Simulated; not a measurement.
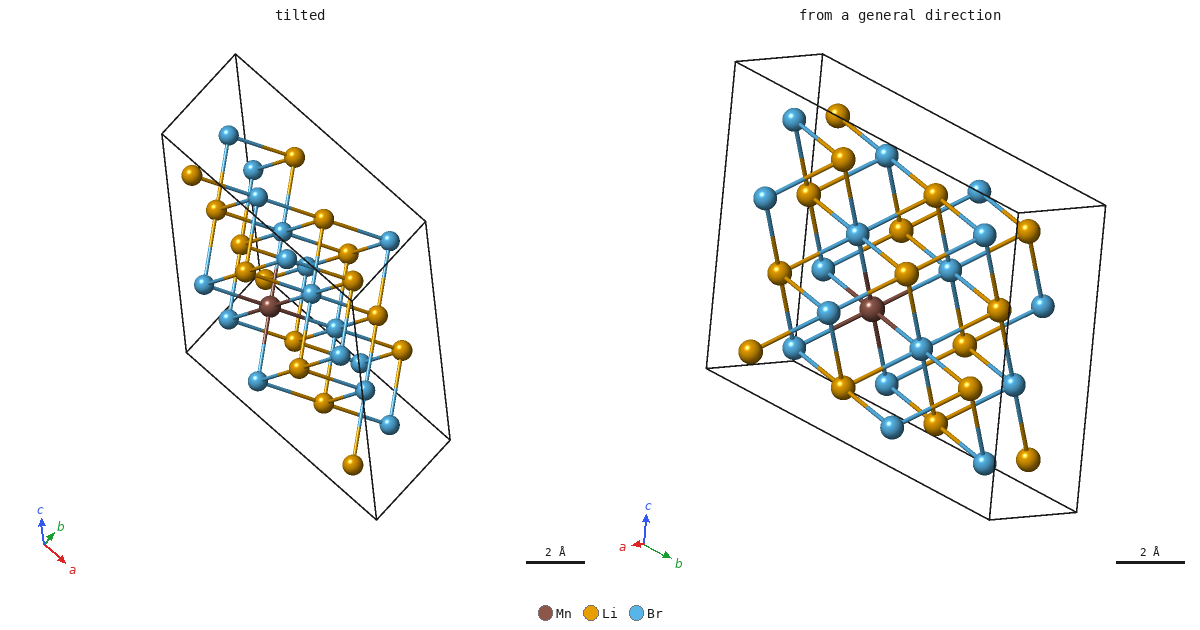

Shown here is a ball-and-stick view of the crystal, taken slightly off an axis and from a general direction. Atoms at the boundary of the supercell (the box) are drawn once for each face, edge or corner they touch. The host is LiBr, in a cell of 32 sites, and the cell is neutral.

Q: Where does the cell differ from the host, and how?

A: Manganese on a lithium site (a substitutional impurity). It is bonded to six Br in an octahedral arrangement at about 2.8 Å.

Setup: DFT PBE, scalar-relativistic, plane waves, PAW; plane waves to 420 eV, a 2×2×2 grid in reciprocal space, Gaussian smearing of 0.01 eV, collinear spins.

Q: Does the defect leave unpaired spin?

A: Yes, a net moment of 4.0 μB per cell in this solution.

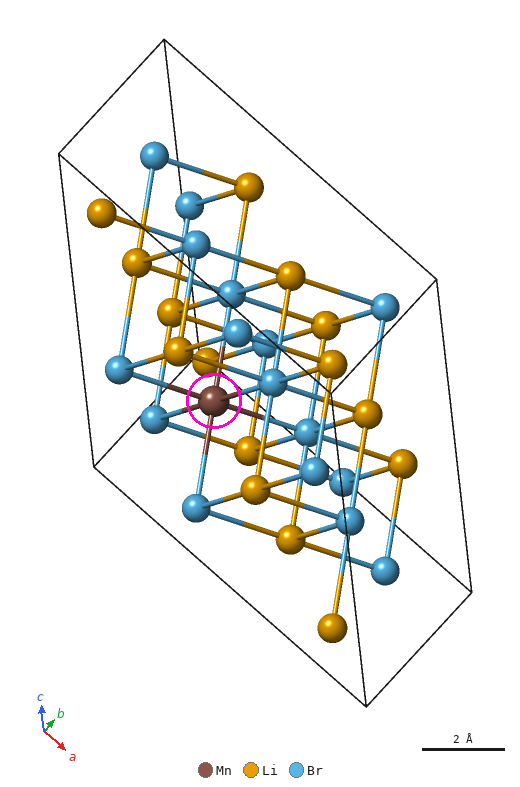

The same cell with a ring at the defect's site.

The atoms were relaxed in the host's cell with the program, DFT PBE, scalar-relativistic, plane waves, PAW.

Timing: the PBE relaxation behind this (32 atoms in its input) took 31 s on 4 threads of Arm Neoverse V1, with a peak memory of 1.8 GiB. The machine was shared, so the time is rough. The program was a development build.
